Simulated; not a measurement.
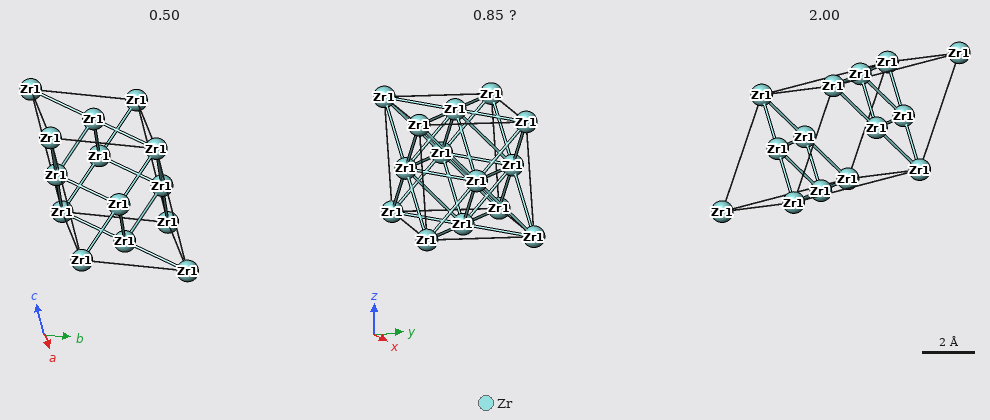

Solid Zr (Fm-3m): the ratio of the cell's length along [111] to its lengths across, counted as 1 for the reference, is changed at fixed volume (a trigonal path), with the atoms kept at their fractional coordinates. x, y and z are the Cartesian axes of the input. Style: ball-and-stick. Shown: the conventional cell (4 times the calculation's cell), slightly off an axis. Lengths and directions refer to the drawn axes.

The calculation used an electronic-structure code, DFT PBE, scalar-relativistic, plane waves, PAW. Set-up: plane-wave cutoff 420 eV; k-point mesh 20 × 20 × 20; occupations gaussian; smearing width 0.15 eV; no spin polarisation. Energies (free energies at the smearing named) are counted from the cell as listed in its source, which wasn't relaxed.

| axial ratio over its reference value | E − E(ref) (meV/atom) |
| --- | --- |
| 0.50 | 869 |
| 0.60 | 702 |
| 0.71 | 389 |
| 0.85 | ? |
| 0.93 | 26 |
| 1.00 | 0 |
| 1.08 | 25 |
| 1.20 | 96 |
| 1.41 | 354 |
| 1.70 | 1081 |
| 2.00 | 2073 |

Q: Fill in the missing row.

A: A straight line between the two neighbours gives 158 meV/atom. A cubic through the four nearest rows (0.60, 0.71, 0.93, 1.00) gives, with Lagrange weights, (−0.1157)(702) + (0.4275)(389) + (1.0331)(26) + (−0.3448)(0) = 112 meV/atom. The calculation gives 122 meV/atom, so the cubic is 10 meV/atom too low and the straight line 36 meV/atom too high, as the curve bends upwards here.

The whole profile:

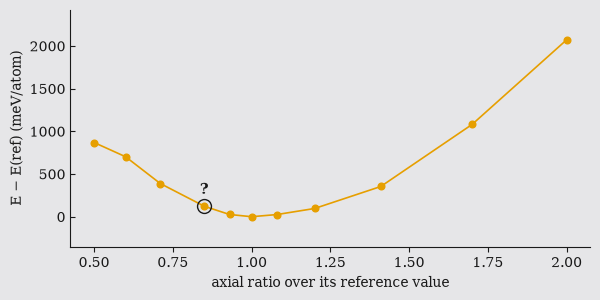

Timing: 11 of the runs behind this (PBE single point) needed 2.2 to 7.1 s of wall time each (median 6.8 s), on one thread (processor not recorded). The program was a development build.
